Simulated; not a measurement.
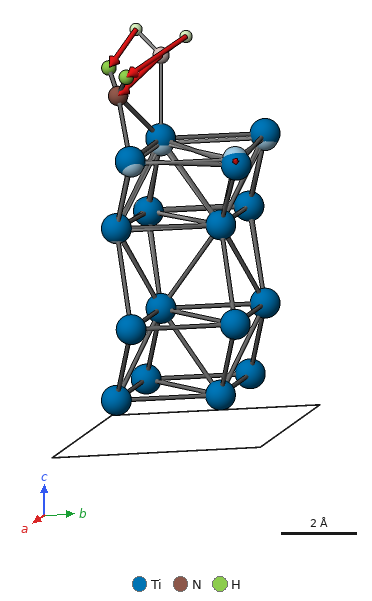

This is a constrained relaxation of a slab of composition Ti16H2N (cut from the P6_3/mmc phase). The starting structure is drawn faded, the final one solid; red arrows show the displacements, at their true length.

The picture is a ball-and-stick view of the cell of the calculation, outlined in the plane, without the vacuum (origin shifted), seen slightly off an axis.

Case: 1 NH2 a cell, anchor, over a top Ti site. The slab is the (0 0 1) face of Ti with NH2 on it. 8 atoms are held fixed.

Theory: DFT PBE+D3(BJ), scalar-relativistic, plane waves, PAW. Set-up: plane-wave cutoff 420 eV; k-point mesh 4 × 4 × 1; occupations gaussian; smearing width 0.1 eV; collinear spin; dipole correction; atoms relaxed in a fixed cell; force threshold 0.04 eV/Å; at most 100 steps.

What happened in the run?

Over 26 accepted moves (28 points after the start) the energy falls by 1.933 eV per cell of the calculation. Largest force component left free by the constraints: 3 eV/Å at the start, 0.019 eV/Å at the end. The line search rejected the trial steps at points 4, 24 of the run, counted from 0. The forces were under the threshold at step 18 (counted from 0), but the run went on from there. The atom that moves furthest is an H atom (2.35 Å at 70° to the normal (−c side)). By element the largest moves are H 2.35 Å, N 1.88 Å, Ti 0.18 Å. The lattice vectors keep their values. Some distances before and after: N–Ti 3.767 → 2.138 Å, N–Ti 3.767 → 2.259 Å, N–Ti 2.420 → 2.225 Å, Ti–Ti 2.886 → 3.017 Å. New near contacts form, among them: N–Ti (3.77 → 2.14 Å), N–Ti (3.77 → 2.26 Å). Bond angles that change, for instance: Ti–N–H 127.0° → 93.6°, Ti–N–H 127.0° → 136.1°. The program noted that the starting moments weren't kept. The run may lie on a higher electronic state than the lowest, so the end point isn't shown to be the ground-state structure.

Limits of the set-up: the periodic images lie only 5.8 Å apart, so the values are limited by the cell's size.

Cost: the PBE+D3(BJ) relaxation behind this (19 atoms in its input) needed 54 min on 8 threads of Intel Xeon at 2.5 GHz (Skylake/Cascade Lake), with a peak memory of 4.1 GiB. The command was `dft run input.yaml --threads 8 --pin off --max-ram 20480MiB --backend cpu --events-out ev --progress --plain --runs-dir out`. The host was shared, and the program was a development build.
